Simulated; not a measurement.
System: HCl, space group Cmc2_1 (No. 36), 4 atoms in the cell.

Space group Cmc2_1 (No. 36). a = 5.825 Å, b = 5.053 Å, c = 5.373 Å, α = 90.00°, β = 90.00°, γ = 90.00°
```tsv
atom	site	symmetry	x	y	z
H	4a	m..	0.5000	0.4190	0.1700
Cl	4a	m..	0.5000	0.2500	0.0000
```

Computed with an electronic-structure code: DFT, PBE, all-electron LAPW, scalar-relativistic, no spin polarisation, 8×8×6 k mesh, Fermi-Dirac smearing of 0.01 eV.

What does the calculation give for the electronic structure? The path is Γ–Y–F0–Δ0–Γ–Z–B0–G0–T.

The material is gapped. The gap along this path is 5.84 eV and direct: both edges lie at Γ. The top valence level at Γ is a single band, not degenerate (spin aside). The top valence band spans 1.0 eV and the lowest conduction band 2.2 eV. The direct gaps are 8.78 eV at T, 7.24 eV at Y and 5.84 eV at Γ.

The atoms aren't at rest in this cell (largest force 1.7 eV/Å), so the relaxed material can differ.

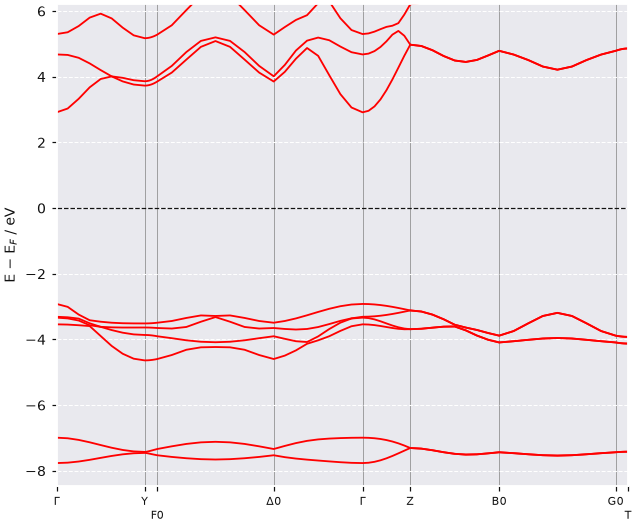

Band structure. Energies are counted from the Fermi level. The path runs straight from each named point to the next.

Timing: the run behind this (4 atoms in its input) took 2.4 min on one thread (processor not recorded). The program was a development build.
